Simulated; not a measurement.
# A series of single points on Se

System: Se (P3₂21, 3 atoms in the cell).
Method: DFT, LDA, all-electron LAPW, scalar-relativistic, no spin polarisation.

The 6 runs differ only in the geometry, by a strain of the cell at fixed fractional positions. Against run 4, the strain is εzz = η. The structure derives from an entry of the Crystallography Open Database.

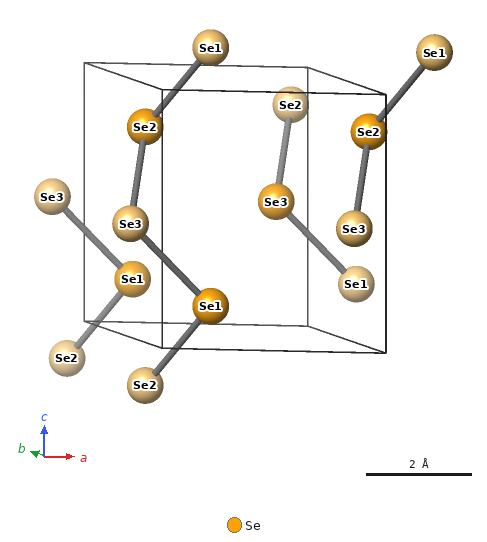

Figure 1. The structure of run 4 (ball-and-stick view of the cell of the calculation, seen slightly off an axis; neighbours outside the cell are drawn fainter; atoms are numbered from 1 in the order of the input).

## Input of run 4
```yaml
crystal:
  lattice:
    - [4.3551696776, 0.0, 0.0]
    - [-2.1775848388, 3.7716875786, 0.0]
    - [0.0, 0.0, 4.9989445]
  atoms:
    - { symbol: Se, position: [0.217, 0.0, 0.1666666667] }
    - { symbol: Se, position: [0.0, 0.217, 0.8333333333] }
    - { symbol: Se, position: [0.783, 0.783, 0.5] }
kpoints:
  mp_grid: { grid: [8, 8, 6] }
  band_path:
    path:
      - [0.0, 0.0, 0.0]
      - [0.5, 0.0, 0.0]
      - [0.3333333333, 0.3333333333, 0.0]
      - [0.0, 0.0, 0.0]
      - [0.0, 0.0, 0.5]
      - [0.5, 0.0, 0.5]
      - [0.3333333333, 0.3333333333, 0.5]
      - [0.0, 0.0, 0.5]
      - [0.5, 0.0, 0.5]
    npoints: 5
scf:
  occupations: { method: fermi_dirac, width: 0.03 }
hamiltonian:
  xc: lda
  pseudopotentials: { kind: all_electron, lapw: { basis_error: 0.0005 } }
output:
  forces: true
  stress: true
  eigenvalues: true
```

Command:
```bash
dft run input.yaml --threads 1 --pin off --max-ram 6144MiB --backend cpu --events-out ev --progress --plain --runs-dir out
```

Lattice vectors (Å) and fractional positions of run 4:
```
   4.355170    0.000000    0.000000
  -2.177585    3.771688    0.000000
   0.000000    0.000000    4.998945
Se  0.217000  0.000000  0.166667
Se  0.000000  0.217000  0.833333
Se  0.783000  0.783000  0.500000
```

Run 2 differs from it as follows:
```diff
-    - [0.0, 0.0, 4.9989445]
+    - [0.0, 0.0, 4.850461]
```

## Results, with one run withheld

| run | strain parameter η (%) | free energy per atom, from the lowest run given (meV) | pressure (GPa) |
| --- | --- | --- | --- |
| 1 | −3.9604 | 30.35 | 4.29 |
| 2 | −2.9703 | ? | ? |
| 3 | −1.9802 | 10.67 | 2.29 |
| 4 | 0.0000 | 1.19 | 0.51 |
| 5 | 0.9901 | 0.00 | −0.31 |
| 6 | 1.9802 | 1.04 | −1.09 |

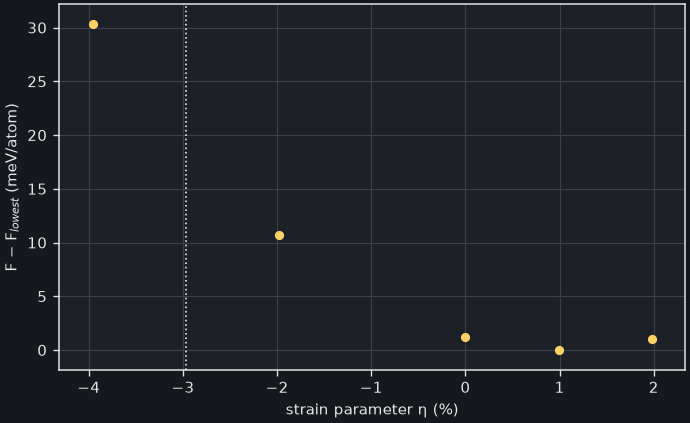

Figure 2. Free energy per atom of the runs given; the dotted line marks run 2.

Estimate the energy of run 2 from the others.

A cubic polynomial in the coordinate, fitted to the 5 runs given, misses them by under 0.01 meV per atom. With x = η + 0.5941, it reads F = 3.014 − 3.7927 x + 1.2231 x² − 0.018561 x³ (meV per atom). At run 2 it gives 19.18 meV per atom, and the run itself gives 19.18. The fit has its minimum at η = 1.0153 %.

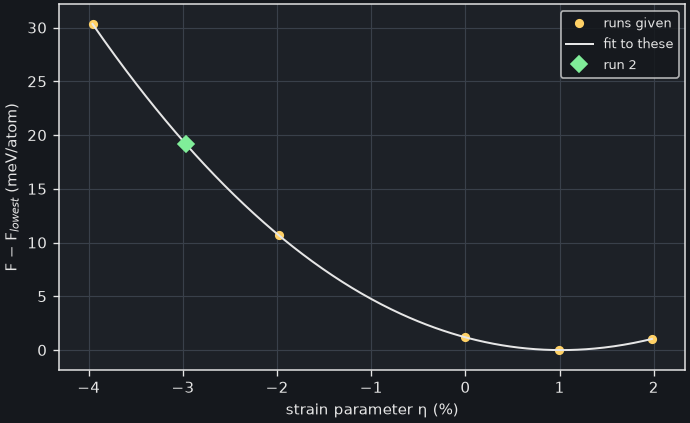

Figure 3. The fit and the withheld run.

## Output, shortened to warnings, some set-up lines, iterations and results (run 2)
```
Basis set: ecut = 384.12536497133044 eV, 1329 PW (Γ), exchange–correlation at level 2
Symmetry: 6 space group operations
k-points: 50 of 384 (time reversal used)
Initial density: superposition of atomic densities (chi_scale 0.1, normalization cell)
[...]
SCF iter   1: F=—  HF=-198119.755669 eV  |F-HF|=—  |Δ(HF+E_count)|=         —  Δρ=2.16e-2  dr2=2.53e-1  ethr=3.53e-4  ⟨swp⟩=2.6  Hψ=13720  notcnv=0
SCF iter   2: F=—  HF=-198119.668595 eV  |F-HF|=—  |Δ(HF+E_count)|=   8.71e-2  Δρ=1.18e-2  dr2=8.18e-2  ethr=3.52e-4  ⟨swp⟩=2.0  Hψ=6350  notcnv=0
SCF iter   3: F=—  HF=-198119.642637 eV  |F-HF|=—  |Δ(HF+E_count)|=   2.60e-2  Δρ=1.66e-3  dr2=2.06e-3  ethr=2.88e-6  ⟨swp⟩=2.0  Hψ=10800  notcnv=0
SCF iter   4: F=—  HF=-198119.644279 eV  |F-HF|=—  |Δ(HF+E_count)|=         —  Δρ=4.73e-4  dr2=2.37e-4  ethr=2.86e-6  ⟨swp⟩=2.0  Hψ=5950  notcnv=0
SCF iter   5: F=—  HF=-198119.644012 eV  |F-HF|=—  |Δ(HF+E_count)|=   2.67e-4  Δρ=1.66e-4  dr2=2.73e-5  ethr=3.29e-7  ⟨swp⟩=2.0  Hψ=5950  notcnv=0
SCF iter   6: F=—  HF=-198119.644010 eV  |F-HF|=—  |Δ(HF+E_count)|=   1.66e-6  Δρ=5.30e-5  dr2=3.06e-6  ethr=3.80e-8  ⟨swp⟩=2.0  Hψ=5950  notcnv=0
SCF iter   7: F=—  HF=-198119.644008 eV  |F-HF|=—  |Δ(HF+E_count)|=   1.61e-6  Δρ=2.85e-5  dr2=7.48e-7  ethr=4.25e-9  ⟨swp⟩=2.0  Hψ=5950  notcnv=0
SCF iter   8: F=-198119.644009 eV  HF=-198119.644009 eV  |F-HF|=9.31e-9  |Δ(HF+E_count)|=   4.02e-7  Δρ=5.59e-6  dr2=3.23e-8  ethr=1.04e-9  ⟨swp⟩=2.8  Hψ=6043  notcnv=0
SCF 1 converged in 8 iterations: F = -198119.644009 eV  dr2 = 3.23e-8
NSCF: frozen V_eff on 41 k-points
SCF converged after 8 iterations
Free energy (F): -198119.644009 eV
Harris-Foulkes:  -198119.644009 eV  (|F-HF|=9.31e-9)
Internal energy: -198119.644009 eV  (E = F + TS)
E sigma→0 (E₀):  -198119.644009 eV
Fermi energy:    8.156485 eV
--- Per-component energies (eV) ---
  E_band       = -4923.710730
  E_kinetic    = 202748.316039
  E_xc         = -6924.867184
  E_electrostatic = -393943.092865  (all electrons and nuclei)
  E_smearing   = -0.000000  (= −TS)
  E_closure    = 0.000000  (closes the sum)
  E_atoms      = -198107.404742  (free atoms, spherical and without spin; not in F)
  Σ components = -198119.644009   (vs F -198119.644009, Δ=0.00e0)
  Basis errors (estimates in eV, not in F): energy 2.5e-4 per atom: plane waves 2.3e-4 (1.3e-4 summed), levels above the bands 6.7e-121, relativity 6.1e-9, radial functions 1.8e-5, core shells 1.9e-9; eigenvalues (radial functions only) 2.7e-7; not estimated: angular momenta, meshes, grids; target …
--- Forces (eV/Å), atoms counted from 1 ---
  atom   1  Se     1.22244567    -0.00000000     0.00000000
  atom   2  Se    -0.61122284     1.05866901     0.00000000
  atom   3  Se    -0.61122284    -1.05866901    -0.00000000
  max |Σ_I F_I| component: 9.25e-18 eV/Å
--- Stress (GPa, compression-positive) ---
        1.991857       0.000000      -0.000000
        0.000000       1.991857      -0.000000
       -0.000000      -0.000000       5.808400
  P = ⅓ Tr σ = 3.2640 GPa (32.640 kbar)
```

Time and hardware: 6 timed runs behind this (inputs of 3 atoms) needed 71 to 89 s of wall time each (median 74 s), on one thread of Intel Xeon Platinum 8488C (Sapphire Rapids). The hosts were shared with other jobs. The program was a development build.
